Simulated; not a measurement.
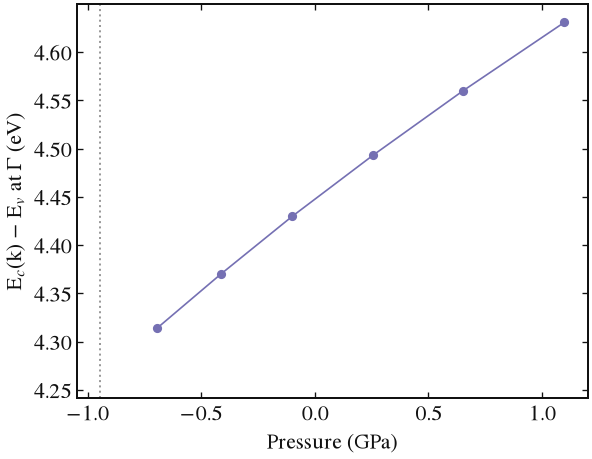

Lowest conduction level at Γ, counted from the valence-band top at Γ. One run is left out (dotted line).

System: rocksalt NaI, space group Fm-3m (No. 225), 2 atoms in the primitive cell. The cell is scaled uniformly. Method: r2SCAN, all-electron LAPW, no spin polarisation, no spin-orbit coupling, 7×7×7 k mesh.

| pressure | Γ (eV) | volume (Å³/atom) |
| --- | --- | --- |
| −0.7 GPa | 4.31 | 35.25 |
| −0.4 GPa | 4.37 | 34.58 |
| −0.1 GPa | 4.43 | 33.90 |
| 0.3 GPa | 4.49 | 33.22 |
| 0.7 GPa | 4.56 | 32.54 |
| 1.1 GPa | 4.63 | 31.87 |

**Estimate the values at −0.9 GPa.**

A fit through the other points gives 4.28 eV at Γ (a straight line). The run itself gives 4.26 eV, within 0.02 eV of the estimate.

**What is the pressure coefficient?**

A straight line through the points has a slope of +181 at Γ (meV per GPa).

Spin-orbit coupling is left out, which matters for I. LDA, GGA and most meta-GGA functionals understate gaps.

Cost: 7 timed runs behind this (r2SCAN single point; inputs of 2 atoms) took 4.6 to 5.2 s of wall time each (median 4.8 s), on one thread of Intel Xeon Platinum 8259CL (Skylake/Cascade Lake). The hosts were shared, so the times are rough. The program was a development build.
